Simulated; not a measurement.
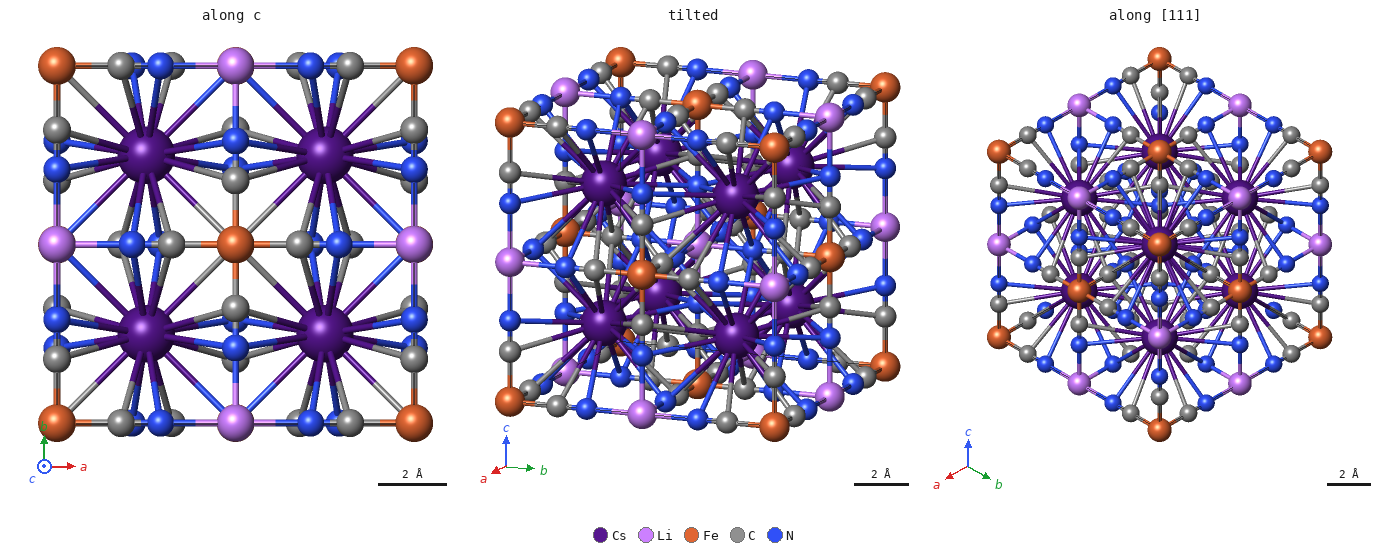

This ball-and-stick model is shown along the c axis, slightly off an axis and along [111]. The conventional unit cell is drawn as a box.

Cell: a = 10.64 Å, b = 10.64 Å, c = 10.64 Å, α = 90.00°, β = 90.00°, γ = 90.00°.

The composition is Cs₂LiFeC₆N₆.

Question: To which lattice type does it belong?

Answer: Face-centred cubic.

Question: What surrounds each N atom?

Answer: Four Cs, one Li and one C in a distorted octahedral arrangement (about 3.8 Å to Cs, 2.2 Å to Li, 1.2 Å to C).

Question: What are the neighbours of Cs?

Answer: Each Cs has twelve C and twelve N (about 3.8 Å to C, 3.8 Å to N).

Question: What is the topology of the bonding, in broad terms?

Answer: With all bonds counted the structure is a three-dimensional framework. Leaving out the bonds to Cs and Li, what remains is separate FeC6N6 groups.

It goes back to a structure listed in the Materials Project. Earlier steps of the study may have refined or changed the cell and positions. A calculation with the program used it as input.

At this level of theory the cell isn't at rest (force components up to 1.3 eV/Å), so its distances can differ from those at equilibrium, the more so the softer the solid.

The run behind this (16 atoms in its input) took 7 min of wall time on one thread of Intel Xeon Platinum 8259CL (Skylake/Cascade Lake), with a peak memory of 2.1 GiB. Command: `dft run input.yaml --threads 1 --pin off --max-ram 2560MiB --backend cpu --events-out ev --progress --plain --runs-dir out`. The host was shared, and the program was a development build.
